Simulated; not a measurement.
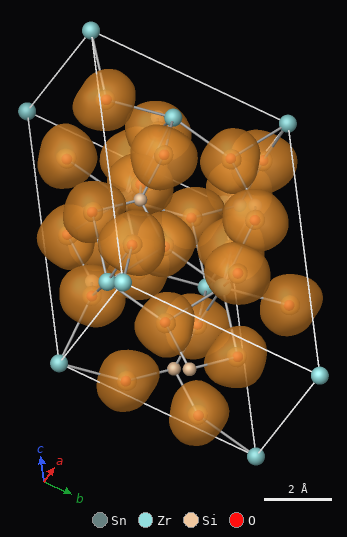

Zr5Si6SnO24 (cell with a defect). Isosurface of the electron localisation function at 0.6 (orange), seen at an oblique angle. Only the valence region is drawn (cores and ρ < 0.01 e/Å³ removed). Sticks mark near contacts.

Level of theory: DFT PBEsol, scalar-relativistic, plane waves, PAW.

Core electrons are frozen (PAW), and the valence fields are smoothed inside the atomic spheres.

```yaml
crystal:
  lattice:
    - [-6.61617, 0.00000, 0.00000]
    - [0.00000, 6.61617, 0.00000]
    - [3.30809, -3.30809, -8.96541]
  atoms:
    - { symbol: Sn, position: [0.33333, 0.33333, 0.66667] }
    - { symbol: Zr, position: [0.66697, 0.66697, 0.33393] }
    - { symbol: Zr, position: [0.99970, 0.99970, 0.99940] }
    - { symbol: Zr, position: [0.24930, 0.74930, 0.49859] }
    - { symbol: Zr, position: [0.58333, 0.08333, 0.16667] }
    - { symbol: Zr, position: [0.91737, 0.41737, 0.83474] }
    - { symbol: Si, position: [0.83333, 0.83333, 0.66667] }
    - { symbol: Si, position: [0.16645, 0.16645, 0.33290] }
    - { symbol: Si, position: [0.50022, 0.50022, 0.00044] }
    - { symbol: Si, position: [0.75024, 0.25024, 0.50048] }
    - { symbol: Si, position: [0.08333, 0.58333, 0.16667] }
    - { symbol: Si, position: [0.41643, 0.91643, 0.83285] }
    - { symbol: O, position: [0.89376, 0.70957, 0.78752] }
    - { symbol: O, position: [0.22673, 0.04186, 0.45347] }
    - { symbol: O, position: [0.56053, 0.37602, 0.12105] }
    - { symbol: O, position: [0.62777, 0.31159, 0.62318] }
    - { symbol: O, position: [0.95881, 0.64343, 0.28687] }
    - { symbol: O, position: [0.29249, 0.97672, 0.95343] }
    - { symbol: O, position: [0.99540, 0.31159, 0.62318] }
    - { symbol: O, position: [0.32806, 0.64343, 0.28687] }
    - { symbol: O, position: [0.66094, 0.97672, 0.95343] }
    - { symbol: O, position: [0.22673, 0.41161, 0.45347] }
    - { symbol: O, position: [0.56053, 0.74504, 0.12105] }
    - { symbol: O, position: [0.89376, 0.07795, 0.78752] }
    - { symbol: O, position: [0.95710, 0.77291, 0.54582] }
    - { symbol: O, position: [0.29065, 0.10614, 0.21228] }
    - { symbol: O, position: [0.62481, 0.43993, 0.87986] }
    - { symbol: O, position: [0.68995, 0.37417, 0.37990] }
    - { symbol: O, position: [0.02323, 0.70786, 0.04646] }
    - { symbol: O, position: [0.35508, 0.03889, 0.71016] }
    - { symbol: O, position: [0.68995, 0.00573, 0.37990] }
    - { symbol: O, position: [0.02323, 0.33860, 0.04646] }
    - { symbol: O, position: [0.35508, 0.67126, 0.71016] }
    - { symbol: O, position: [0.92163, 0.10614, 0.21228] }
    - { symbol: O, position: [0.25506, 0.43993, 0.87986] }
    - { symbol: O, position: [0.58872, 0.77291, 0.54582] }
```

Q: Where are the electrons localised?

A: The surface consists of 24 regions on O in which the atom's valence shell and bonds are merged, counted in one cell of 36 atoms. Any copies at cell faces, edges or corners count once. Along the contacts the grid gives the following. Si–O (1.63 Å): the ELF peaks at about 0.85 between the atoms (a polar covalent bond). Zr–O (2.12 Å): the ELF peaks at about 0.85 in the valence shell of O, 0.6 Å from its nucleus, and drops to about 0.20 between the two atoms; no shared electron pair shows on this line.

Q: Does the calculation give a band gap?

A: It is gapped, with a Kohn–Sham gap of 3.2 eV at the computed k-points (the band edges may lie off the mesh, which would make the gap smaller).

Timing: the PBEsol relaxation behind this (36 atoms in its input) took 16 s of wall time on 8 threads of Arm Neoverse V1, with a peak memory of 1.5 GiB. Command: `dft run input.yaml --threads 8 --pin off --max-ram 16384MiB --backend cpu --events-out ev --progress --plain --runs-dir out`. The host was shared, so the time is rough. The program was a development build.
